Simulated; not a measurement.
As

Input file:

```
crystal:
  lattice:
    - [2.6671410253, 0.0, 0.0]
    - [0.0, 2.6671410253, 0.0]
    - [0.0, 0.0, 2.6671410253]
  atoms:
    - { symbol: As, position: [0.5, 0.5, 0.5] }
hamiltonian:
  xc: lda
  pseudopotentials: { kind: paw }
kpoints:
  mp_grid: { grid: [10, 10, 10] }
scf:
  occupations: { method: fermi_dirac, width: 0.05 }
output:
  forces: true
  stress: true
  eigenvalues: true
  write_density: true
  write_potential: true
  elf: true
  volumetric_format: npy
```

Launched as:

```sh
dft run input.yaml --threads 2 --pin off --max-ram 5632MiB --backend cpu --events-out ev --progress --plain --runs-dir out
```

Below, planes, directions and counts refer to the conventional cell (a = 2.67 Å, b = 2.67 Å, c = 2.67 Å, α = 90.00°, β = 90.00°, γ = 90.00°).

Space group Pm-3m; a cell that goes back to a database of computed crystals (as listed there, or changed since), not necessarily the ambient phase.

Computed with Kohn-Sham DFT of a periodic cell, LDA, built-in PAW.

In a PAW calculation such maps are meaningful between the atoms, not at the nuclei.

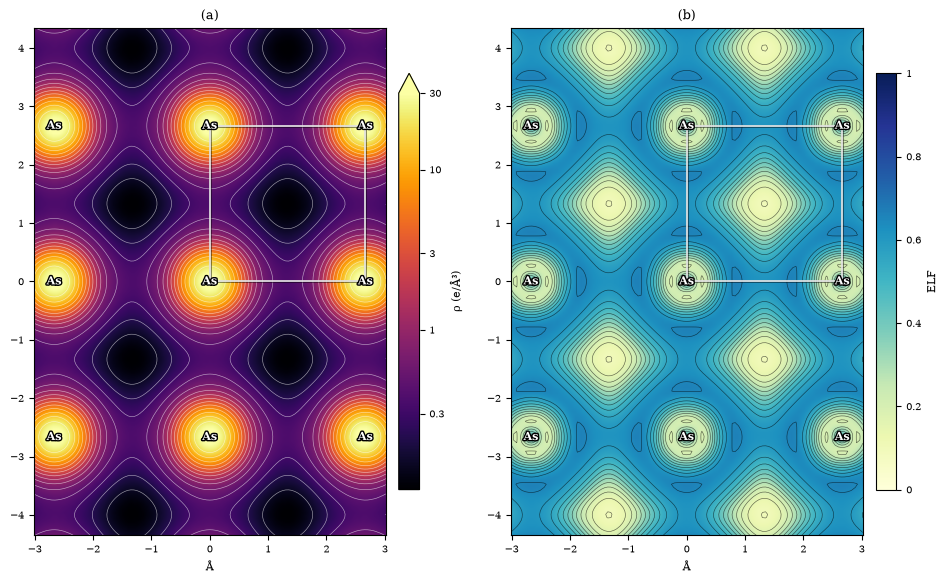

Figure 1. (a) valence charge density (pseudo); (b) electron localisation function on the (001) plane of the conventional cell.

Q: What does the map show?

A: The plane passes through As nuclei. As–As (2.67 Å): ρ is about 0.37 e/Å³ halfway; the ELF peaks at about 0.65 between the atoms. Between the atoms the lowest density in this plane is 0.1 e/Å³.

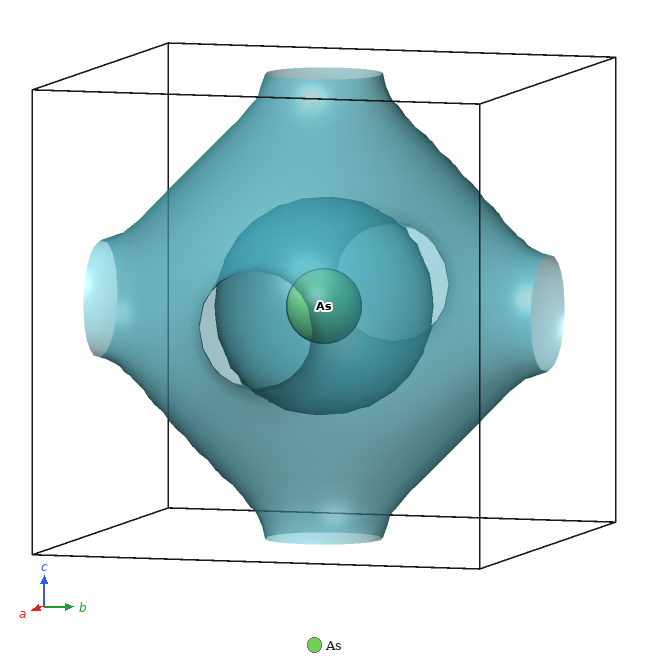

Figure 2. Isosurface of the ELF at 0.55 (cyan), seen slightly off an axis. Core shells and regions of very low density are left out.

Q: Describe the localisation domains.

A: The ELF exceeds this value in one network that runs through the whole crystal, counted in one cell of 1 atoms. Any copies at cell faces, edges or corners count once. There are no localised bonds or lone pairs at this value.

Q: Does the calculation give a band gap?

A: It is gapless in this calculation (a metal or semimetal).

Cost: a run of the LDA single point behind this took 3.8 s of wall time on 2 threads of Intel Xeon at 2.5 GHz (Skylake/Cascade Lake), with a peak memory of 0.29 GiB. The host was shared, so the time is rough. The program was a development build.
